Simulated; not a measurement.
```xyz
4
Lattice="3.3015 0.0000 0.0000 -1.6507 2.8592 0.0000 0.0000 0.0000 4.1399" Properties=species:S:1:pos:R:3 pbc="T T T"
Al    0.0000    1.9061    3.1049
Al    1.6508    0.9530    1.0350
N     0.0000    1.9061    1.0350
N     1.6508    0.9530    3.1049
```

Space group P6₃/mmc; a structure from a database of computed crystals, not necessarily the ambient phase; PAW files of the earlier set (soft_1).

The calculation used DFT PBEsol, scalar-relativistic, plane waves, PAW.

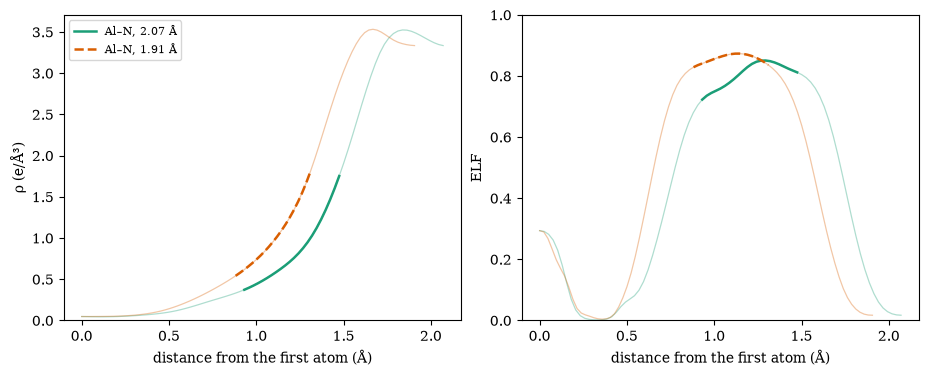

AlN. Valence electron density and electron localisation function along straight lines between neighbouring atoms. Thin, pale parts lie inside the atomic spheres.

The density is the valence pseudo-density of a PAW calculation; it isn't the true density close to the nuclei.

Question: Compare the contacts.

Answer: Al–N (2.07 Å): ρ is about 0.48 e/Å³ halfway; the ELF peaks at about 0.85 in the valence shell of N, 0.8 Å from its nucleus, and is about 0.75 at the midpoint.
Al–N (1.91 Å): ρ is about 0.65 e/Å³ halfway; the ELF peaks at about 0.85 in the valence shell of N, 0.8 Å from its nucleus, and is about 0.85 at the midpoint.

Timing: a run of the PBEsol cell relaxation behind this (4 atoms in its input) took 3.6 s on one thread of AMD EPYC 9R45 (Zen 5), with a peak memory of 0.39 GiB. Launch command: `dft run input.yaml --threads 1 --pin off --max-ram 2048MiB --backend cpu --events-out ev --progress --plain --runs-dir out`. The host was shared, so the time is rough. The program was a development build.
